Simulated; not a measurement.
System: SrTiO₃, space group Pm-3m (No. 221).

The given structure:
```xyz
5
Lattice="3.9177 0.0000 0.0000 0.0000 3.9177 0.0000 0.0000 0.0000 3.9177" Properties=species:S:1:pos:R:3 pbc="T T T"
Sr    0.0000    0.0000    0.0000
Ti    1.9589    1.9589    1.9589
O     1.9589    0.0000    1.9589
O     1.9589    1.9589    0.0000
O     0.0000    1.9589    1.9589
```

Method: energy, stress and cell of a relaxed crystal along a series of strains, atoms and what the cell freedom names relaxed within the symmetry; plane waves with PAW datasets, Γ-centred k mesh; energies extrapolated to zero smearing. Level: r2SCAN+U, no spin polarisation. Hubbard U_eff: Ti d 4 eV.

```json
{"setting": "wave cutoff", "value": "500 eV"}
{"setting": "k mesh", "value": "6×6×6"}
{"setting": "occupations", "value": "Gaussian"}
{"setting": "smearing width", "value": "0.02 eV"}
{"setting": "strain kind", "value": "biaxial in the ab plane"}
{"setting": "cell freedom", "value": "length and tilt of c free"}
```

What does the calculation give for the energy change and band gap against strain? The strain takes the values −4.5, −3.0, −1.5, 0.0, 1.5, 3.0, 4.5 %.

The energy rises on both sides of the starting structure, which is therefore the lowest of these points. The energy change is 69.25 meV/atom at strain −4.5 % and 50.99 meV/atom at 4.5 %; the lowest computed point is at strain 0.0 % (0.00 meV/atom), in a single well. The band gap stays open and runs from 2.806 eV at strain −4.5 % to 2.596 eV at 4.5 %.

| strain (%) | energy change (meV/atom) | band gap (eV) |
| --- | --- | --- |
| −4.5 | 69.25 | 2.806 |
| −3.0 | 29.18 | 2.805 |
| −1.5 | 6.95 | 2.797 |
| 0.0 | 0.00 | 2.784 |
| 1.5 | 6.17 | 2.708 |
| 3.0 | 23.68 | 2.647 |
| 4.5 | 50.99 | 2.596 |

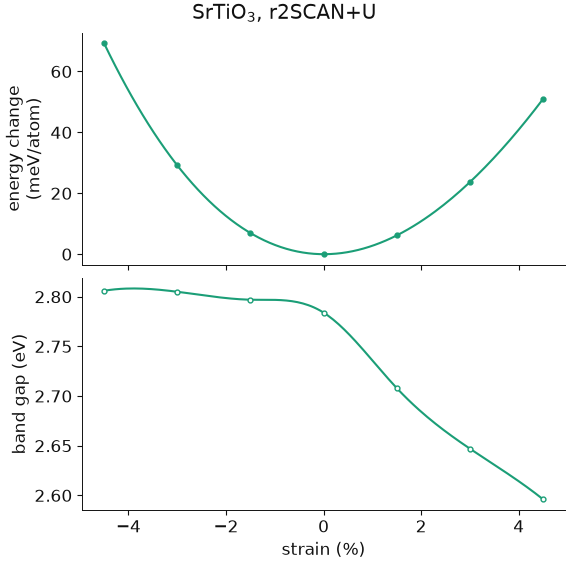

Wall-clock times with 5 atoms in the input: r2SCAN+U single point, 7.3 s on one thread of Intel Xeon Platinum 8259CL (Skylake/Cascade Lake); r2SCAN+U cell relaxation (6 runs), 94 s to 2 min each on one thread of Intel Xeon at 2.5 GHz (Skylake/Cascade Lake). Launch command: `dft run input.yaml --threads 1 --pin off --max-ram 2560MiB --backend cpu --events-out ev --progress --plain --runs-dir out`. Each time covers all that its run computed. The hosts were shared, and the program was a development build.
